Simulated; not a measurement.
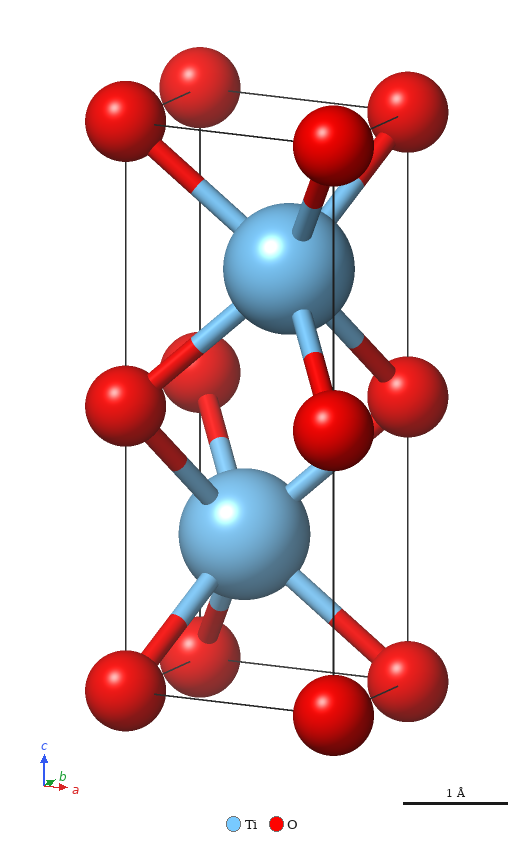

An orthographic ball-and-stick view of the structure, slightly off an axis. The outline marks the conventional unit cell. Cell: a = 2.83 Å, b = 2.83 Å, c = 5.54 Å, α = 90.00°, β = 90.00°, γ = 120.00°.

It goes back to a structure listed in the Materials Project. Earlier steps of the study may have refined or changed the cell and positions. The program was used for an electronic-structure calculation on it.

Question: What is this?

Answer: The solid is TiO. The lattice is primitive hexagonal and the space group P6_3/mmc (No. 194). In terms of structure types, this is anti-NiAs type. Atoms per cell: 4 (2 Ti, 2 O). The neighbours of Ti are six Ti and six O (about 2.8 Å to Ti, 2.1 Å to O). O is coordinated by six Ti in a distorted octahedral arrangement at about 2.1 Å. Some metal-metal contacts may not be counted. The bonds build a three-dimensional framework.

Setup: DFT r2SCAN, scalar-relativistic, plane waves, PAW; an energy cutoff of 500 eV, the zone sampled with 18×18×8 points, Gaussian smearing of 0.1 eV, no spin polarisation.

Question: How large a gap does the method give, if there is one?

Answer: No gap: in this calculation bands cross the Fermi level.

Question: What does a Bader analysis give?

Answer: Ti +1.39 e; O -1.39 e.

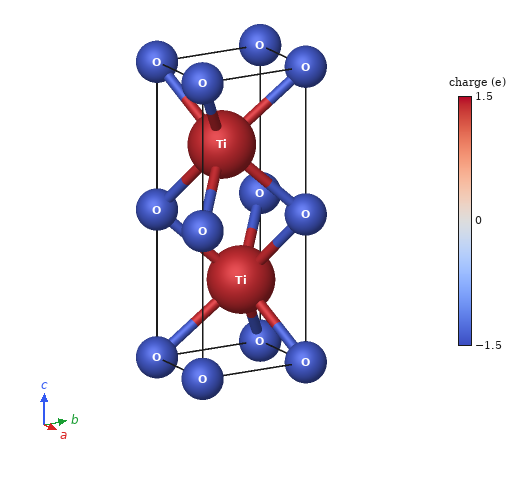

The atoms coloured by those charges. The run's cell of 4 atoms is drawn.

Question: Do the forces and the stress vanish for this geometry?

Answer: Yes. All forces vanish to within 0.01 eV/Å. The pressure is 0.0 GPa, close to zero.

A run of the r2SCAN single point behind this (4 atoms in its input) needed 4.7 min of wall time on one thread of Intel Xeon at 2.5 GHz (Skylake/Cascade Lake). Launch command: `dft run input.yaml --threads 1 --pin off --max-ram 2560MiB --backend cpu --events-out ev --progress --plain --runs-dir out`. The host was shared, so the time is rough. The program was a development build.
